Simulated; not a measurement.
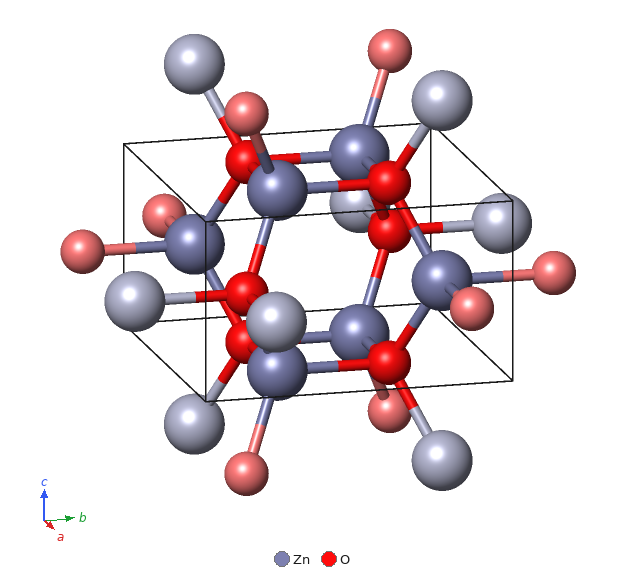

The figure gives a ball-and-stick picture of the atoms, viewed slightly off an axis. The frame is the conventional unit cell; atoms at its boundary are shown with their periodic copies. Bonded neighbours in the next cells are drawn too, in fainter colours. Cell: a = 5.61 Å, b = 5.61 Å, c = 3.28 Å, α = 90.00°, β = 90.00°, γ = 90.00°.

The initial geometry was a structure listed in the Materials Project. Earlier steps of the study, as a rule a relaxation of our own, may have changed the cell and positions, so they can lie some per cent off the listed ones. The program was used for an electronic-structure calculation on it.

What structure is drawn here?

Answer. It has the composition ZnO. Symmetry: P4_2/mnm (No. 136), primitive tetragonal lattice. There are 8 atoms in the cell: 4 Zn, 4 O. The neighbours of Zn are four O in a distorted tetrahedral arrangement at about 2.0 Å. The neighbours of O are four Zn in a distorted tetrahedral arrangement at about 2.0 Å. The bonds build a three-dimensional framework.

All computed values are from DFT PBE, scalar-relativistic, plane waves, PAW. Settings: 420 eV cutoff, 6×6×8 k-mesh, Gaussian smearing of 0.02 eV, no spin polarisation.

Does it come out as a metal, or with a gap?

Answer. A semiconductor at this level, with a gap of 0.76 eV, direct.

What are the atomic charges by Bader's partition?

Answer. Zn +1.22 e; O -1.22 e.

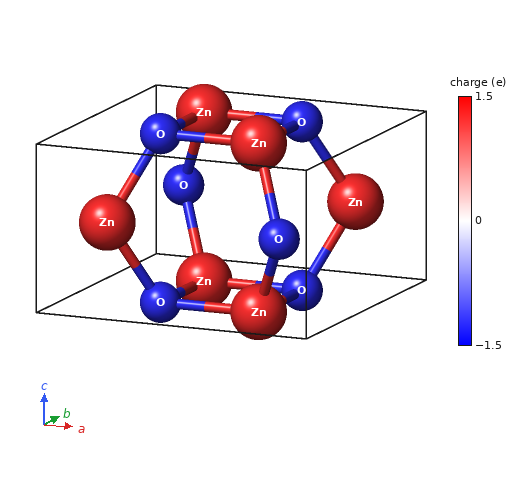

The atoms coloured by those charges. The run's cell of 8 atoms is drawn.

Is the structure relaxed at this level of theory?

Answer. Yes. The largest force is 0.01 eV/Å. The pressure is 0.0 GPa, close to zero.

Time and hardware: a run of the PBE single point behind this (8 atoms in its input) took 5.1 min (wall time) on one thread of Intel Xeon at 2.5 GHz (Skylake/Cascade Lake), with a peak memory of 0.67 GiB. Command: `dft run input.yaml --threads 1 --pin off --max-ram 2560MiB --backend cpu --events-out ev --progress --plain --runs-dir out`. The host was shared with other jobs. The program was a development build.
